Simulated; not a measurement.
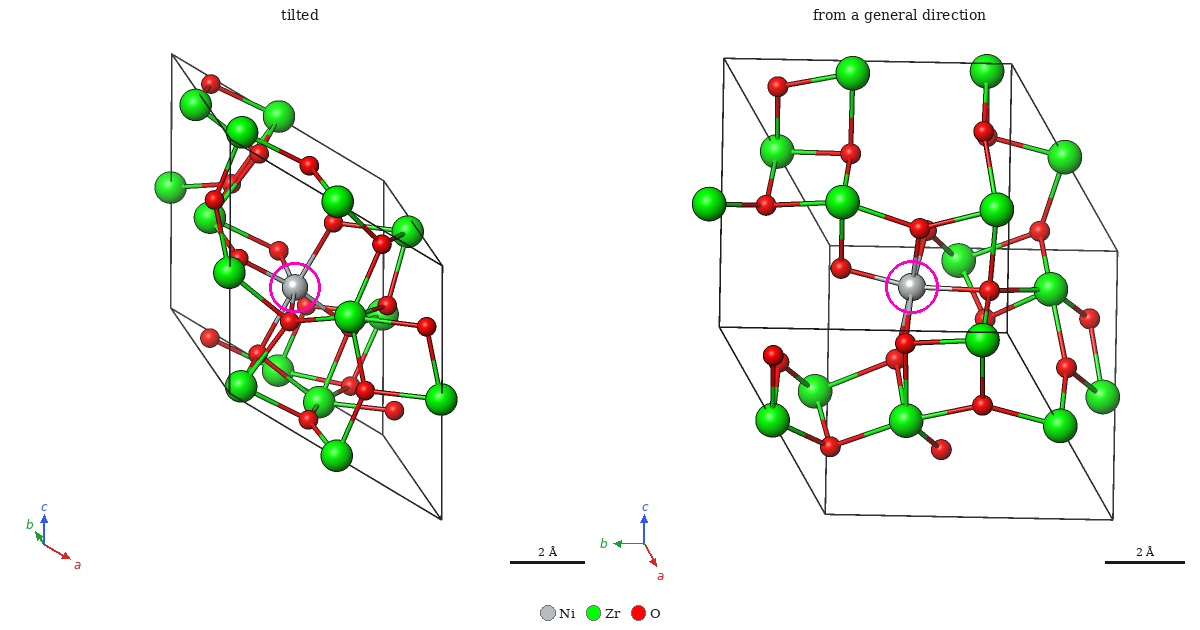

Drawn in the ball-and-stick manner and seen slightly off an axis and from a general direction. The supercell is outlined; an atom on or near a face, edge or corner is repeated at each equivalent position. The host is ZrO$_{2}$, in a cell of 24 sites, and the cell carries a charge of -1. A ring marks the defect's site.

Q: What imperfection does the supercell contain?

A: Nickel on a zirconium site (a substitutional impurity). It is bonded to six O in a distorted octahedral arrangement at about 1.9 to 2.2 Å. Some metal-metal contacts may not be counted.

The calculation: DFT PBEsol, scalar-relativistic, plane waves, PAW, with plane-wave cutoff 420 eV, a 2×2×2 k-point grid, Gaussian smearing of 0.01 eV, collinear spins.

Q: Does the defect carry a magnetic moment?

A: Yes, a net moment of 1.0 μB per cell in this solution.

The atoms were relaxed in the host's cell with DFT PBEsol, scalar-relativistic, plane waves, PAW.

Cost: the PBEsol relaxation behind this (24 atoms in its input) needed 16 s on 4 threads of Intel Xeon 6975P-C (Granite Rapids), with a peak memory of 1.1 GiB. The machine was shared with other jobs. The program was a development build.
